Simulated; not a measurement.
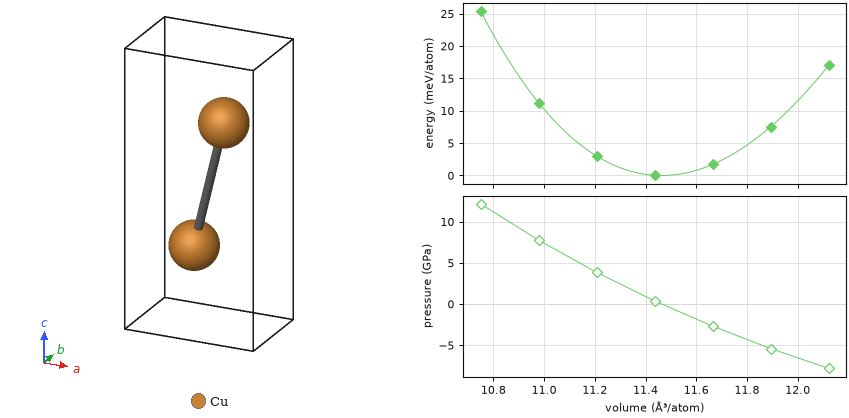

Energy and pressure against volume for Cu, space group P6_3/mmc (No. 194). The conventional cell is drawn beside the plot.

A third-order Birch–Murnaghan fit gives V0 = 11.46 Å³/atom, B0 = 161 GPa and B′ = 5.0. The energy is 25.40 meV/atom at volume 10.75 Å³/atom and 17.02 meV/atom at 12.12 Å³/atom; the lowest computed point is at volume 11.44 Å³/atom (0.03 meV/atom). The pressure falls from 12.17 GPa at volume 10.75 Å³/atom to −7.81 GPa at 12.12 Å³/atom, and changes sign near 11.46 Å³/atom.

Calculation: plane-wave DFT, no spin polarisation; energies at scaled volumes of the given cell, shape and fractions fixed, counted from the fit's minimum, third-order Birch-Murnaghan fit. Level: r2SCAN.

```tsv
setting	value
k mesh	12×12×7
occupations	Fermi–Dirac
smearing width	0.05 eV
potentials	built-in PAW
wave cutoff	500 eV
density cutoff	2000 eV
```

Cell as given: a = 2.534 Å, b = 2.534 Å, c = 4.113 Å, α = 90.00°, β = 90.00°, γ = 120.00°; 2 atoms.

Note: the atomic fractions, and in a volume scan the shape, are frozen while scaling, which makes layered, chain and framework solids too stiff.

Timing: the r2SCAN equation of state behind this (2 atoms in its input) needed 48 s (wall time) on 2 threads of Intel Xeon at 2.5 GHz (Skylake/Cascade Lake). The host was shared, and the program was a development build.
